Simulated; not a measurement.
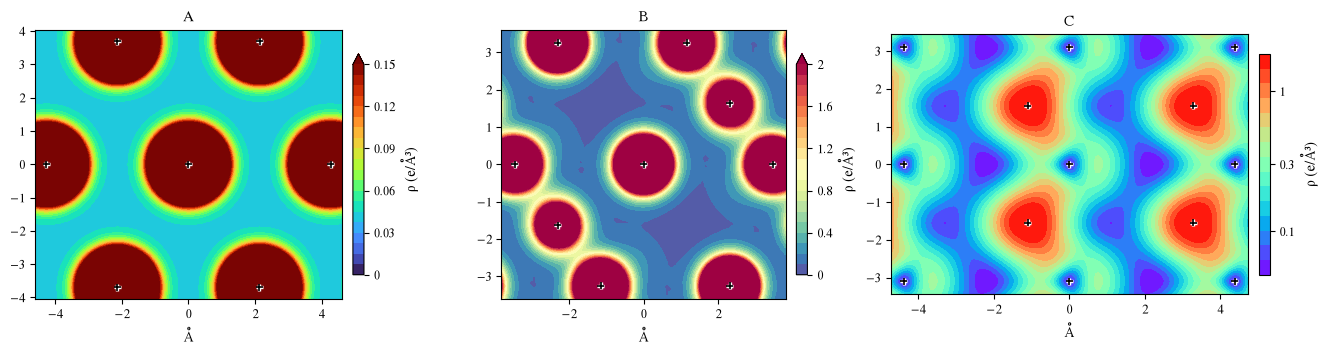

The valence charge density (pseudo) of 3 systems, each on a plane through atoms (crosses mark nuclei in the plane).

These are results of DFT PBE, scalar-relativistic, plane waves, PAW, not measurements.

System 1: SiC, the (110) plane of the conventional cell. Space group F-43m; a structure from a database of computed crystals, not necessarily the ambient phase.

System 2: Nb$_{3}$Ag$_{4}$O$_{12}$ (cell charge −5, with a compensating background) (cell with a defect), the (101̄) plane of the calculation cell. 

```
Nb Ag O
1.0
    -3.99249    3.99249    3.99249
     3.99249   -3.99249    3.99249
     3.99249    3.99249   -3.99249
Nb Ag O
3 4 12
Cartesian
  0.0000 3.9925 0.0000
  0.0000 0.0000 3.9925
  0.0000 0.0000 0.0000
  1.9962 1.9962 1.9962
  1.9962 1.9962 -1.9962
  1.9962 -1.9962 1.9962
  -1.9962 1.9962 1.9962
  1.9962 3.9925 0.0000
  6.0950 0.0000 0.0000
  1.8900 0.0000 0.0000
  1.9962 0.0000 3.9925
  3.9925 2.1025 0.0000
  0.0000 5.9887 0.0000
  0.0000 1.8900 3.9925
  0.0000 1.9962 0.0000
  0.0000 0.0000 5.9887
  0.0000 0.0000 1.9962
  3.9925 0.0000 2.1025
  0.0000 3.9925 1.8900
```

System 3: Sr, the (001) plane of the standardised cell. Space group C2/m; a structure from a database of computed crystals, not necessarily the ambient phase.

**Match each panel to its system.**

Panel A is system 3, Sr: the plane holds Sr. Sr–Sr (4.27 Å): the density is about 0.04 e/Å³ at the midpoint. Panel B is system 2, Nb$_{3}$Ag$_{4}$O$_{12}$: the plane holds Nb, Ag and O. Ag–O (2.82 Å): ρ is about 0.14 e/Å³ halfway. Panel C is system 1, SiC: the plane holds Si and C. Si–C (1.90 Å): ρ is about 0.87 e/Å³ halfway.

Wall times: PBE relaxation (19 atoms), 19 s on 4 threads; PBE cell relaxation (2 runs, 2 to 3 atoms), 3.3 s to 2.1 min each on 1 to 4 threads. They ran on Arm Neoverse V1 or Arm Neoverse V2. Launch command of the longest: `dft run input.yaml --threads 1 --pin off --max-ram 2560MiB --backend cpu --events-out ev --progress --plain --runs-dir out`. The times give a sense of scale, and aren't a controlled comparison. The hosts were shared, so the times are rough. The program was a development build.
